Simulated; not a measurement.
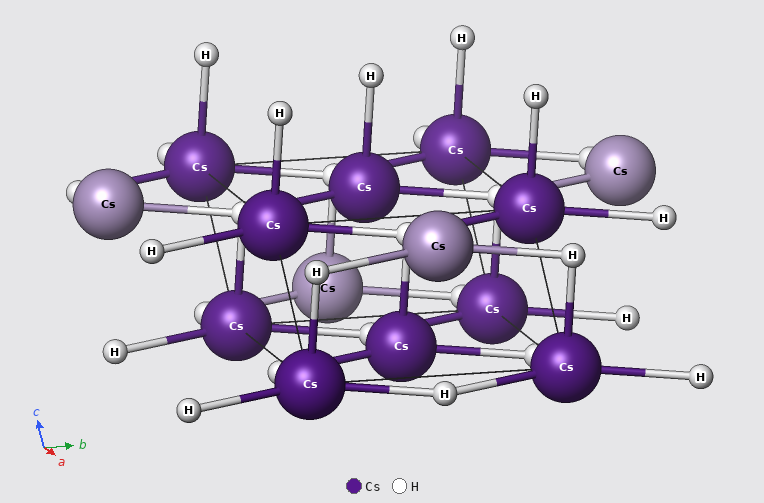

An orthographic ball-and-stick view of the structure, slightly off an axis. The edges of the conventional unit cell are marked. The bonded neighbours beyond the faces are included, in fainter colours.

Cell constants: a = 6.38 Å, b = 6.38 Å, c = 4.51 Å, α = 90.00°, β = 135.00°, γ = 90.00°.

Bond cut-offs: Cs–H up to 3.28 Å (cut-off distances).

What is the chemical formula?

Answer. CsH. The cell holds 2 Cs, 2 H, counting shared atoms by their share.

State the lattice type.

Answer. Base-centred monoclinic.

What is the Hermann-Mauguin symbol of the space group?

Answer. Cm (No. 8), with Cs on 2a and H on 2a.

Give the coordination number of each element.

Answer. Coordination numbers from the bonds drawn: Cs 4 and H 4.

The structure was taken from a structure as deposited in the Crystallography Open Database. The cell was then strained or its atoms displaced on purpose. It was run through an electronic-structure code as a DFT input.

The PBE single point behind this (2 atoms in its input) took 10 s on one thread (processor not recorded). Launch command: `dft run input.yaml --threads 1 --pin off --max-ram 1228MiB --backend cpu --events-out ev --progress --plain --runs-dir out`. The program was a development build.
